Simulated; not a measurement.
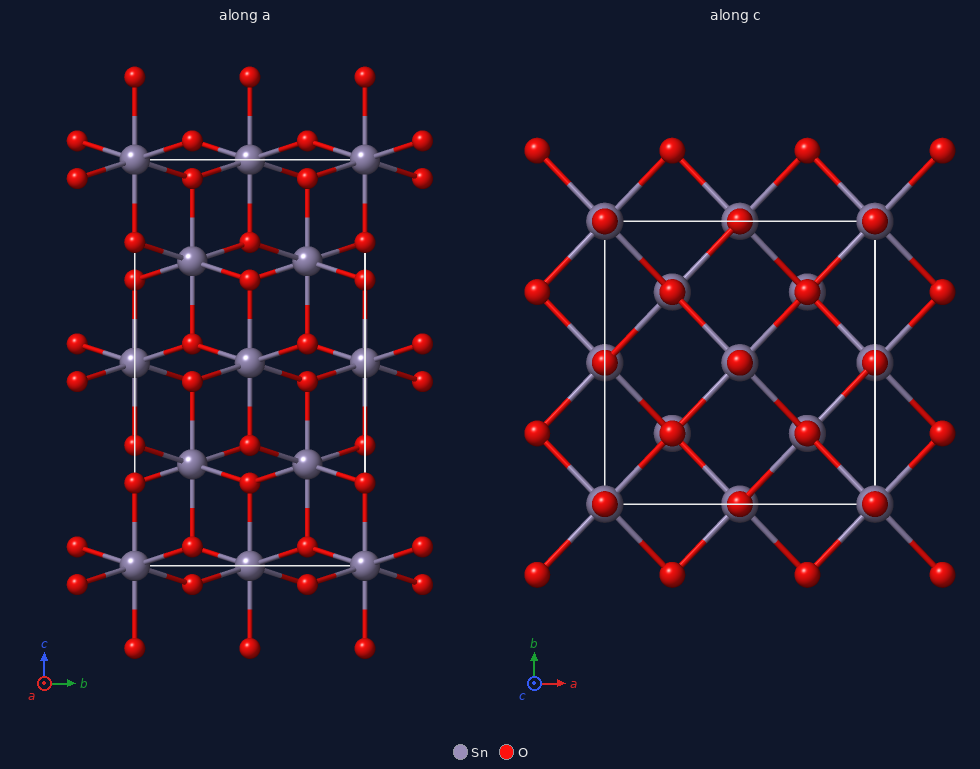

Structure drawing (ball-and-stick), viewed along the a axis and along the c axis. The frame is the conventional unit cell; atoms at its boundary are shown with their periodic copies. A few atoms beyond the faces are included.

SnO2, space group Fddd (No. 70), a = 5.53 Å, b = 5.78 Å, c = 10.20 Å, α = 90.00°, β = 90.00°, γ = 90.00°.

Method used: DFT, HSE06, plane waves, PAW. It ran with wavefunction cutoff 420 eV, k-points about 0.36 Å⁻¹ apart, no spin polarisation.

Metal or not?

An insulator at this level, with a gap of 3.36 eV, indirect; the smallest direct gap is 3.71 eV.

What is the pressure at this volume?

The computed pressure is -1.3 GPa (stretched: it would shrink). The stress isn't hydrostatic: its largest component is 2.0 GPa in size.

It goes back to a structure listed in the Materials Project. The cell was then strained or its atoms displaced on purpose. It was the input of a calculation with the program.

Run time: the HSE06 single point behind this (6 atoms in its input) took 3.2 min of wall time on 4 threads of Arm Neoverse V2, with a peak memory of 3.6 GiB. The host was shared, and the program was a development build.
